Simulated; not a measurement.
**Mending a single-point calculation on TiSi$_{2}$**

System: TiSi$_{2}$ (Cmcm, 6 atoms in the cell).
Method of the first run: DFT, PBEsol, plane waves, PAW, no spin polarisation.

The structure derives from a Materials Project entry. The run did not end well. Text and figures count atoms from 1; the logs count them from 0 in places.

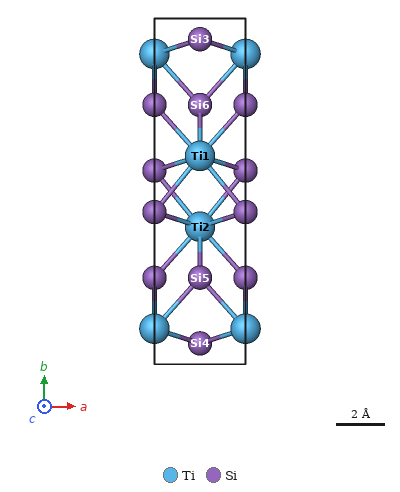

The input geometry (ball-and-stick view of the cell 2 times as large as that of the calculation, set on its symmetry axes, along the c axis; atoms are numbered from 1 in the order of the input). An atom can appear more than once, as a periodic image.

**Input, the first run**
```yaml
crystal:
  lattice:
    - [1.899206783, -7.2080538595, 0.0]
    - [1.899206783, 7.2080538595, 0.0]
    - [0.0, 0.0, 3.8400643967]
  atoms:
    - { symbol: Ti, position: [0.897517258, 0.102482742, 0.75] }
    - { symbol: Ti, position: [0.102482742, 0.897517258, 0.25] }
    - { symbol: Si, position: [0.5599863191, 0.4400136809, 0.75] }
    - { symbol: Si, position: [0.4400136809, 0.5599863191, 0.25] }
    - { symbol: Si, position: [0.2497198029, 0.7502801971, 0.75] }
    - { symbol: Si, position: [0.7502801971, 0.2497198029, 0.25] }
basis:
  ecutwfc: 420
kpoints:
  mp_grid: { grid: [14, 14, 14] }
hamiltonian:
  xc: pbesol
scf:
  occupations: { method: gaussian, width: 0.15 }
  max_iter: 2
output:
  forces: true
  eigenvalues: true
  stress: true
```

Launched with:
```bash
dft run input.yaml --threads 2 --pin off --max-ram 5120MiB --backend cpu --events-out ev --progress --plain --runs-dir out
```

Hardware: 2 threads of Intel Xeon (Granite Rapids), 32 GiB of memory available, shared host.

**Output, shortened to warnings, some set-up lines, iterations and results (the first run)**
```
Error: did not converge after 2 iterations: dr2 = 7.82e-3 (threshold 1.00e-7), under the density mixer `msr1`, which `scf.mixing.algorithm: auto` chose by the deck's other keys (type `scf.mixing.algorithm: msr1` to keep it); raise `scf.max_iter`, which need not help a stalled SCF, or adjust the mixing (`scf.mixing`) or, under a smearing, its width (`scf.occupations.width`, in either direction: …
Basis set: ecut = 420 eV, 2039 PW (Γ), exchange–correlation on 100×100×54 points (8 copies of the dense FFT grid, shifted against one another)
Symmetry: 8 space group operations
k-points: 456 of 2744
Initial density: superposition of atomic densities (neutral atoms: chi_scale 0, normalization atom), corrected by the library's trained network
[...]
SCF iter   1: F=—  HF=-7436.080467 eV  |F-HF|=—  |Δ(HF+E_count)|=         —  Δρ=4.38e-3  dr2=3.21e-2  ethr=1.77e-3  ⟨swp⟩=5.3  Hψ=117953  notcnv=0
SCF iter   2: F=—  HF=-7436.075847 eV  |F-HF|=—  |Δ(HF+E_count)|=   4.62e-3  Δρ=2.20e-3  dr2=7.82e-3  ethr=8.01e-5  ⟨swp⟩=3.6  Hψ=61686  notcnv=0
Error: did not converge after 2 iterations: dr2 = 7.82e-3 (threshold 1.00e-7), under the density mixer `msr1`, which `scf.mixing.algorithm: auto` chose by the deck's other keys (type `scf.mixing.algorithm: msr1` to keep it); raise `scf.max_iter`, which need not help a stalled SCF, or adjust the …
```

What went wrong, and how is the input to be mended?

Answer. This input holds a deliberate fault: too few SCF iterations. The cap is below what the field needs. The run did not converge: “did not converge after 2 iterations: dr2 = 7.82e-3 (threshold 1.00e-7), under the density mixer `msr1`, which `scf.mixing.algorithm: auto` chose by the deck's other keys (type `scf.mixing.algorithm: msr1` to keep it) …” Its last values are not results.

A run of the same system that converges differs from this input as follows (lines with − go, lines with + come):
```diff
-  max_iter: 2
```

**Output, shortened to warnings, some set-up lines, iterations and results (the second run)**
```
Basis set: ecut = 420 eV, 2039 PW (Γ), exchange–correlation on 100×100×54 points (8 copies of the dense FFT grid, shifted against one another)
Symmetry: 8 space group operations
k-points: 456 of 2744
Initial density: superposition of atomic densities (neutral atoms: chi_scale 0, normalization atom), corrected by the library's trained network
[...]
SCF iter   1: F=—  HF=-7436.080585 eV  |F-HF|=—  |Δ(HF+E_count)|=         —  Δρ=4.40e-3  dr2=3.22e-2  ethr=1.77e-3  ⟨swp⟩=5.8  Hψ=55156  notcnv=0
SCF iter   2: F=—  HF=-7436.075824 eV  |F-HF|=—  |Δ(HF+E_count)|=   4.76e-3  Δρ=2.20e-3  dr2=7.80e-3  ethr=8.04e-5  ⟨swp⟩=1.0  Hψ=15516  notcnv=0
SCF iter   3: F=—  HF=-7436.074326 eV  |F-HF|=—  |Δ(HF+E_count)|=   1.50e-3  Δρ=3.67e-4  dr2=3.03e-4  ethr=1.95e-5  ⟨swp⟩=2.9  Hψ=19962  notcnv=0
SCF iter   4: F=—  HF=-7436.074274 eV  |F-HF|=—  |Δ(HF+E_count)|=   5.25e-5  Δρ=1.08e-4  dr2=1.66e-5  ethr=7.58e-7  ⟨swp⟩=2.3  Hψ=15497  notcnv=0
SCF iter   5: F=—  HF=-7436.074270 eV  |F-HF|=—  |Δ(HF+E_count)|=   3.75e-6  Δρ=2.68e-5  dr2=1.36e-6  ethr=4.16e-8  ⟨swp⟩=2.3  Hψ=16718  notcnv=0
SCF iter   6: F=-7436.074270 eV  HF=-7436.074270 eV  |F-HF|=5.01e-8  |Δ(HF+E_count)|=   1.92e-7  Δρ=6.95e-6  dr2=8.24e-8  ethr=2.50e-10  ⟨swp⟩=5.7  Hψ=55731  notcnv=0
SCF 1 converged in 6 iterations: F = -7436.074270 eV  dr2 = 8.24e-8
SCF converged after 6 iterations
Free energy (F): -7436.074270 eV
Harris-Foulkes:  -7436.074270 eV  (|F-HF|=5.01e-8)
Internal energy: -7436.049447 eV  (E = F + TS)
E sigma→0 (E₀):  -7436.061858 eV
Entropy (-TS):   -0.024823 eV (-4.137 meV/atom)
Fermi energy:    9.903778 eV
--- Per-component energies (eV) ---
  E_band       = -336.538571
  E_kinetic    = 692.676909
  E_local      = -2296.139761  (includes V_loc(G=0)·N_el)
  E_nonlocal   = 118.701532
  E_hartree    = 961.538321
  E_xc         = -408.969049
  E_vxc        = -426.245937  (∫ρ·V_xc dr)
  E_paw        = -4038.545117  (= ΣΔE_a)
  E_vpaw       = -348.604340  (= ΣTr[D̂ρ^β])
  E_aug_tail   = 0.000243  (compensation charges beyond the density's cutoff)
  E_ewald      = -2465.717534
  E_core_change = 0.405011  (= ΣΔE_core)
  E_smearing   = -0.024823  (= −TS)
  E_closure    = 0.000000  (closes the sum)
  Σ components = -7436.074270   (vs F -7436.074270, Δ=0.00e0)
--- Forces (eV/Å), atoms counted from 1 ---
  atom   1  Ti     0.00000000     0.42367107     0.00000000
  atom   2  Ti     0.00000000    -0.42367107     0.00000000
  atom   3  Si     0.00000000     0.40796282     0.00000000
  atom   4  Si     0.00000000    -0.40796282     0.00000000
  atom   5  Si     0.00000000    -0.03066999     0.00000000
  atom   6  Si     0.00000000     0.03066999     0.00000000
  max |Σ_I F_I| component: 0.00e0 eV/Å
--- Stress (GPa, compression-positive) ---
      -20.907092       0.000000       0.000000
        0.000000     -18.155067       0.000000
        0.000000       0.000000     -23.342214
  P = ⅓ Tr σ = -20.8015 GPa (-208.015 kbar)
```

**The two runs side by side**

| quantity | the first run | the second run |
| --- | --- | --- |
| outcome | not converged | converged |
| free energy per atom (eV) | – | −1239.3457 |
| gap on the mesh (eV) | – | 0.00 |
| pressure (GPa) | – | −20.80 |
| volume per atom (Å³) | – | 17.52 |
| largest force (eV/Å) | – | 0.424 |
| SCF iterations | – | 6 |
| irreducible k-points | – | 456 |
| plane waves at Γ | – | 2039 |
| wall time (shared host) | 13 s | 18 s |

Notes on the second run: The cell is under a tension of 21 GPa at this level, so it is not at its equilibrium volume.
